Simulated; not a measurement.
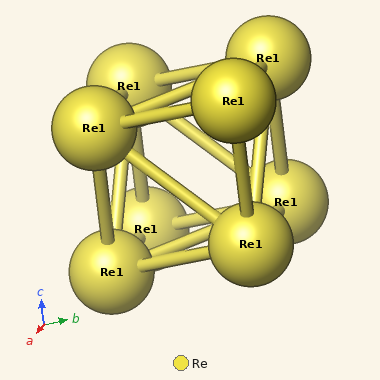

The system is Re (Fm-3m, No. 225; 1 atom in the cell); the picture shows the reference structure. 
- The energy is mapped over volume and the cell's shape.
- First axis: volume per atom. Second axis: c/a of the conventional cell.
- Nothing is relaxed (symmetry fixes all fractional coordinates).
- The grid has 11 × 13 points.
- Points are written as (first, second).
- Energies are in meV/atom, from the lowest grid point.
- The cutoff or the k-mesh is coarse on purpose, so the values aren't converged.
- The calculation used an electronic-structure code, DFT PBE, scalar-relativistic, plane waves, PAW. Settings: cutoff 420 eV, k-mesh 10×10×10, gaussian smearing 0.15 eV, no spin polarisation.

Its coordinates:

```
CELL_PARAMETERS angstrom
0.00000 1.95772 1.95772
1.95772 0.00000 1.95772
1.95772 1.95772 0.00000
ATOMIC_POSITIONS crystal
Re 0.00000 0.00000 0.00000
```

Range: volume per atom from 13.806 to 16.207 Å³; c/a of the conventional cell from 0.629 to 1.167.

> What landscape does the calculation give?

The lowest grid point is at (15.007 Å³, 1.000) [fcc]. Some other grid points that lie below all their computed neighbours, which need not make them true minima: (15.007 Å³, 0.697) (250 meV/atom higher). The highest grid point, (13.806 Å³, 0.629), lies 410 meV/atom above the lowest.

```
c/a of the conventional cell ↓, volume per atom →  13.806  14.046  14.286  14.526  14.767  15.007  15.247  15.487  15.727  15.967  16.207
                                            1.167     372     318     277     247     227     217     216     223     237     258     285
                                            1.109     240     190     152     125     109     102     104     114     131     155     185
                                            1.053     152     103      68      43      29      25      29      41      60      86     119
                                            1.000     125      77      42      18       4       0       5      17      37      64      96
                                            0.950     151     103      67      43      29      24      29      41      60      87     119
                                            0.902     214     165     128     103      88      83      86      97     115     140     172
                                            0.857     296     246     208     181     164     156     158     167     184     207     237
                                            0.814     371     318     278     249     231     222     223     231     246     269     297
                                            0.773     398     346     307     278     260     252     252     261     277     299     328
                                            0.734     392     341     302     275     258     250     251     261     277     300     330
                                            0.697     390     340     301     274     257     250     251     261     277     301     330
                                            0.662     394     343     304     276     259     251     252     261     277     300     329
                                            0.629     410     357     316     287     268     259     259     266     281     303     331
```

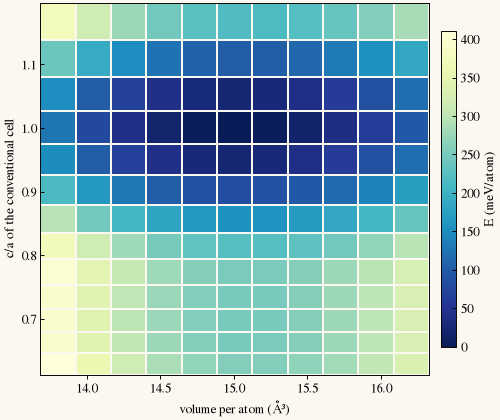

In the figure: one coloured cell a grid point.

Time for the 143 points that were run: 100 s on 1 thread of AMD EPYC 9R45 96-Core Processor (Zen 5), with other jobs on the host.
